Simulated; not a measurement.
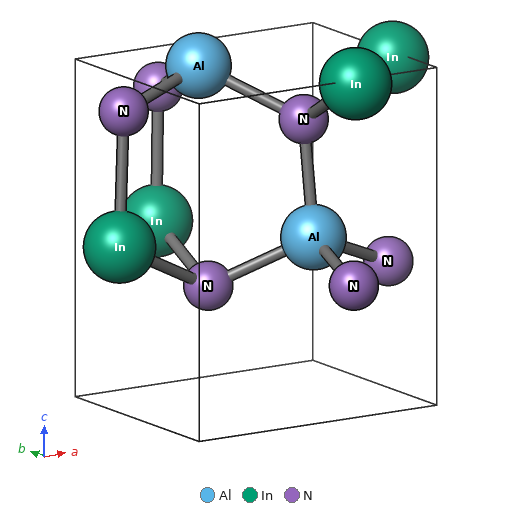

System: AlIn₂N₃, space group Cmc2_1 (No. 36). The picture shows the cell.

Starting cell:
```xyz
12
Lattice="5.1035 -2.9368 0.0000 5.1035 2.9368 0.0000 0.0000 0.0000 5.4417" Properties=species:S:1:pos:R:3 pbc="T T T"
Al    5.1035    0.9339    5.3824
Al    5.1035   -0.9339    2.6615
In    6.7556   -1.9166    5.3695
In    3.4514   -1.9166    5.3695
In    3.4514    1.9166    2.6486
In    6.7556    1.9166    2.6486
N     6.6468   -1.8699    2.0991
N     3.5602   -1.8699    2.0991
N     3.5602    1.8699    4.8199
N     6.6468    1.8699    4.8199
N     5.1035    0.7746    1.8391
N     5.1035   -0.7746    4.5599
```

Input of one of the runs behind the figure:
```
crystal:
  lattice:
    - [5.1034655192, -2.9367795281, 0.0]
    - [5.1034655192, 2.9367795281, 0.0]
    - [0.0, 0.0, 5.4416804912]
  atoms:
    - { symbol: Al, position: [0.3410037454, 0.6589962546, 0.9890983067] }
    - { symbol: Al, position: [0.6589962546, 0.3410037454, 0.4890983067] }
    - { symbol: In, position: [0.9881787417, 0.3355431509, 0.9867266625] }
    - { symbol: In, position: [0.6644568491, 0.0118212583, 0.9867266625] }
    - { symbol: In, position: [0.0118212583, 0.6644568491, 0.4867266625] }
    - { symbol: In, position: [0.3355431509, 0.9881787417, 0.4867266625] }
    - { symbol: "N", position: [0.9695567266, 0.3328478541, 0.3857459575] }
    - { symbol: "N", position: [0.6671521459, 0.0304432734, 0.3857459575] }
    - { symbol: "N", position: [0.0304432734, 0.6671521459, 0.8857459575] }
    - { symbol: "N", position: [0.3328478541, 0.9695567266, 0.8857459575] }
    - { symbol: "N", position: [0.3681129852, 0.6318870148, 0.3379564533] }
    - { symbol: "N", position: [0.6318870148, 0.3681129852, 0.8379564533] }
basis:
  ecutwfc: 500
kpoints:
  mp_grid: { grid: [6, 6, 6] }
hamiltonian:
  xc: r2scan
scf:
  occupations: { method: gaussian, width: 0.02 }
output:
  forces: true
  stress: true
  eigenvalues: true
```

Run as:
```bash
dft run input.yaml --threads 2 --pin off --max-ram 5120MiB --backend cpu --events-out ev --progress --plain --runs-dir out
```

Calculation: energy, stress and cell of a relaxed crystal along a series of strains, atoms and what the cell freedom names relaxed within the symmetry; plane waves with PAW datasets, Γ-centred k mesh; energies extrapolated to zero smearing. Level: r2SCAN, no spin polarisation.

wave cutoff 500 eV; k mesh 6×6×6; occupations Gaussian; smearing width 0.02 eV; strain kind biaxial in the ab plane; cell freedom length and tilt of c free.

Describe the result: the energy change, band gap and volume change against strain. The strain takes the values −3.0, −1.5, 0.0, 1.5, 3.0 %.

The energy rises on both sides of the starting structure, which is therefore the lowest of these points. The energy change is 26.60 meV/atom at strain −3.0 % and 23.34 meV/atom at 3.0 %; the lowest computed point is at strain 0.0 % (0.00 meV/atom), and no other minimum shows among the points. The band gap stays open and runs from 1.350 eV at strain −3.0 % to 1.140 eV at 3.0 %, with its largest value, 1.365 eV, at −1.5 %. The volume change rises from −3.95 % at strain −3.0 % to 3.72 % at 3.0 %.

```json
{"strain (%)": "-3.0", "energy change (meV/atom)": "26.60", "band gap (eV)": "1.350", "volume change (%)": "-3.95"}
{"strain (%)": "-1.5", "energy change (meV/atom)": "6.45", "band gap (eV)": "1.365", "volume change (%)": "-1.96"}
{"strain (%)": "0.0", "energy change (meV/atom)": "0.00", "band gap (eV)": "1.357", "volume change (%)": "0.00"}
{"strain (%)": "1.5", "energy change (meV/atom)": "6.07", "band gap (eV)": "1.270", "volume change (%)": "1.90"}
{"strain (%)": "3.0", "energy change (meV/atom)": "23.34", "band gap (eV)": "1.140", "volume change (%)": "3.72"}
```

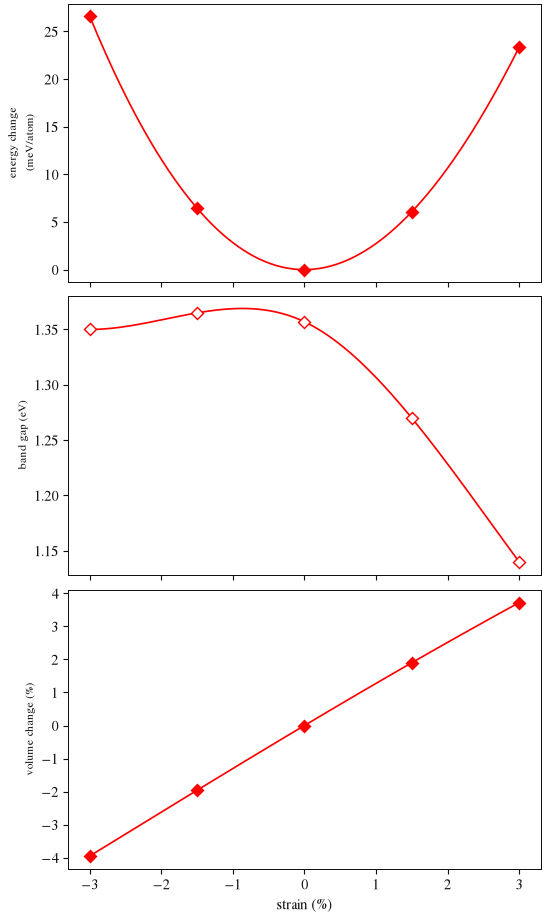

Wall time of the runs with 12 atoms in the input: r2SCAN single point, 55 s on 2 threads of AMD EPYC 7R43 (Zen 3); r2SCAN cell relaxation (4 runs), 3.6 to 4 min each on 2 threads of Intel Xeon Platinum 8259CL (Skylake/Cascade Lake). This isn't a like-for-like benchmark. The hosts were shared, and the program was a development build.
